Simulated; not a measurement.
Al$_{16}$As$_{16}$H (cell with a defect)

```cif
data_structure
_symmetry_space_group_name_H-M 'P 1'
_symmetry_Int_Tables_number 1
_cell_length_a 9.9210
_cell_length_b 9.9210
_cell_length_c 9.9210
_cell_angle_alpha 109.471
_cell_angle_beta 109.471
_cell_angle_gamma 109.471
_cell_volume 751.71
loop_
_atom_site_label
_atom_site_type_symbol
_atom_site_fract_x
_atom_site_fract_y
_atom_site_fract_z
_atom_site_occupancy
Al1 Al 0.50249 0.75075 0.75075 1
Al2 Al 0.49925 0.50173 0.00000 1
Al3 Al 0.74827 0.49827 0.74751 1
Al4 Al 0.49125 0.24125 0.24125 1
Al5 Al 0.75173 0.24925 0.00000 1
Al6 Al 0.00075 0.25249 0.75075 1
Al7 Al 0.49925 0.00000 0.50173 1
Al8 Al 0.75173 0.00000 0.24925 1
Al9 Al 0.00875 0.00000 0.00000 1
Al10 Al 0.25000 0.00000 0.75875 1
Al11 Al 0.74827 0.74751 0.49827 1
Al12 Al 0.00075 0.75075 0.25249 1
Al13 Al 0.25000 0.75875 0.00000 1
Al14 Al 0.99751 0.49827 0.49827 1
Al15 Al 0.25000 0.50173 0.24925 1
Al16 Al 0.25000 0.24925 0.50173 1
As1 As 0.75447 0.00000 0.00000 1
As2 As 0.75000 0.75000 0.25000 1
As3 As 0.99676 0.74676 0.00000 1
As4 As 0.74553 0.49553 0.49553 1
As5 As 0.00000 0.50000 0.25000 1
As6 As 0.25000 0.50447 0.00000 1
As7 As 0.75000 0.25000 0.75000 1
As8 As 0.00000 0.25000 0.50000 1
As9 As 0.25000 0.25324 0.25324 1
As10 As 0.50324 0.25324 0.00000 1
As11 As 0.99676 0.00000 0.74676 1
As12 As 0.25000 0.00000 0.50447 1
As13 As 0.50324 0.00000 0.25324 1
As14 As 0.25000 0.74676 0.74676 1
As15 As 0.50000 0.75000 0.50000 1
As16 As 0.50000 0.50000 0.75000 1
H1 H 0.25000 0.00000 0.00000 1
```

Spin-polarised.

Method: DFT PBE, scalar-relativistic, plane waves, PAW.

In a PAW calculation such maps are meaningful between the atoms, not at the nuclei.

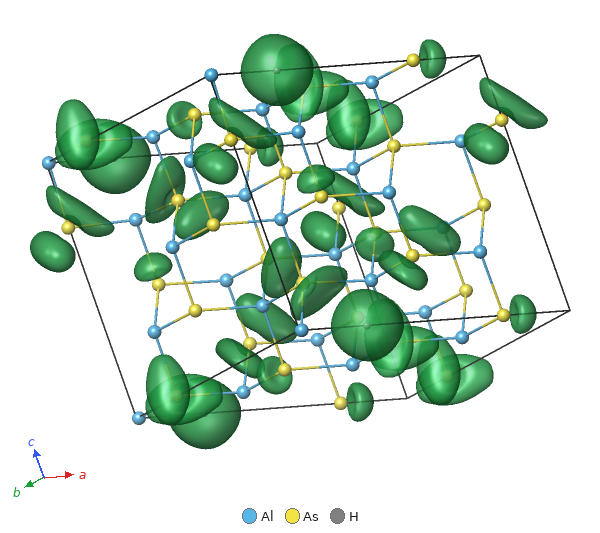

Figure 1. Isosurfaces of the magnetisation density (up minus down) at +0.004 (green) and −0.004 e/Å³ (red), seen at an oblique angle. Sticks mark near contacts.

Q: Where is the spin, and how is it ordered?

A: The largest spin moments sit on H: +0.4 μB in one cell of 33 atoms: with much of the spin spread outside that site. The cell of the calculation (33 atoms) carries 1.0 μB of net spin moment.

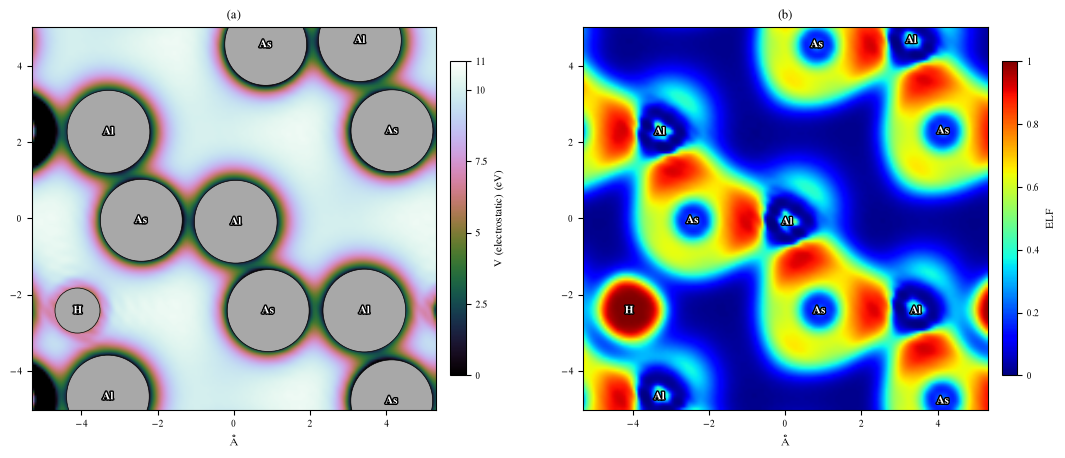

Figure 2. (a) electrostatic potential (local pseudopotential plus Hartree) felt by an electron; (b) electron localisation function on the (100) plane of the calculation cell. Grey discs cover the atomic cores in the potential map.

Q: What does the map show?

A:
- The section cuts through Al, As and H sites.
- Al–H (2.39 Å): the ELF climbs to about 1 towards the hydrogen.
- Al–As (2.48 Å): the ELF peaks at about 0.95 between the atoms.
- Al–As (2.52 Å): the ELF peaks at about 0.90 between the atoms.
- Outside the cores the potential energy rises away from the atoms and is highest about 2.4 Å from the nearest atoms; its zero is arbitrary.

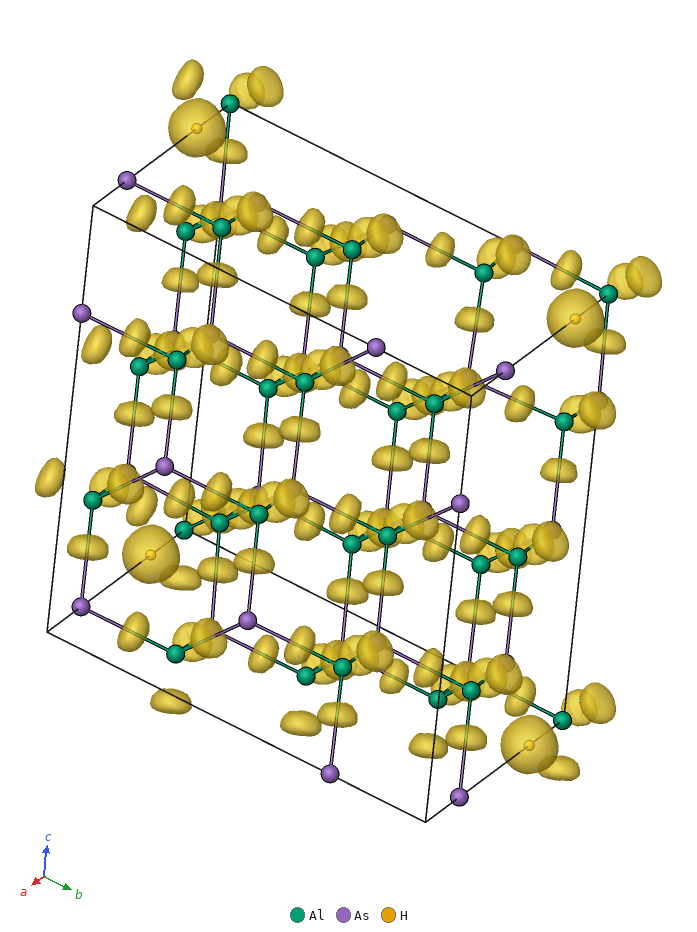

Figure 3. Isosurface of the electron localisation function at 0.85 (yellow), seen slightly off an axis. Only the valence region is drawn (cores and ρ < 0.01 e/Å³ removed). Sticks mark near contacts.

Q: Identify the bonds, lone pairs and shells in this picture.

A: The ELF exceeds this value in 64 regions between bonded Al–As atoms and one region around a hydrogen nucleus, counted in one cell of 33 atoms. Regions shared between cells count once.

Q: Does the calculation make it a metal, or give it a gap?

A: It is gapless in this calculation (a metal or semimetal).

The PBE relaxation behind this (33 atoms in its input) took 98 s (wall time) on 4 threads of Intel Xeon Platinum 8259CL (Skylake/Cascade Lake), with a peak memory of 2.8 GiB. Command: `dft run input.yaml --threads 4 --pin off --max-ram 8192MiB --backend cpu --events-out ev --progress --plain --runs-dir out`. The host was shared with other jobs. The program was a development build.
